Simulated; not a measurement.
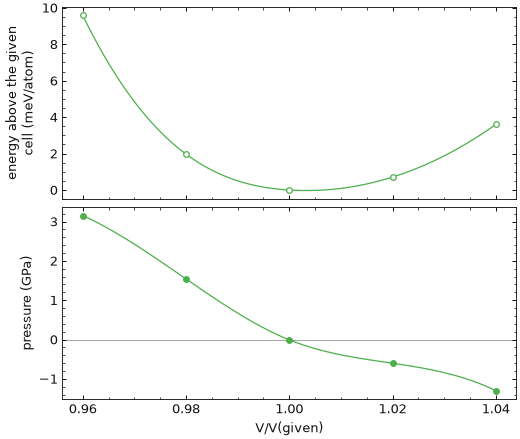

The figure shows the energy above the given cell and pressure against V/V(given) for Te₂Au, space group C2/m (No. 12).

Cell as given: a = 4.190 Å, b = 4.190 Å, c = 5.174 Å, α = 89.79°, β = 89.79°, γ = 60.16°; 3 atoms.

Method: plane-wave density functional theory, PAW datasets, Gaussian smearing 0.05 eV: equation of state, the given cell scaled in volume with shape and atoms relaxed at each volume (as far as symmetry leaves them free). Level: r2SCAN, no spin polarisation.

- PAW set: soft_2
- wave cutoff: 500 eV
- k mesh: 10×10×8

V(given) is 26.27 Å³/atom.

> Where is the energy above the given cell lowest, and are there other minima?

The lowest computed point is at V/V(given) 1.00 (0.00 meV/atom), and no other minimum shows.

> Read off the course of the pressure.

It falls from 3.152 GPa at V/V(given) 0.96 to −1.298 GPa at 1.04, and changes sign near 1.00.

Note: no fit given, since scatter or the place of the minimum failed its tests.

Wall times with 3 atoms in the input, where recorded: r2SCAN single point, 2.1 min; r2SCAN fixed-volume relaxation (4 runs), 3.5 to 8.3 min each. They ran on 4 threads of Arm Neoverse N1. The times give a sense of scale, and aren't a controlled comparison. The hosts were shared with other jobs. The program was a development build.
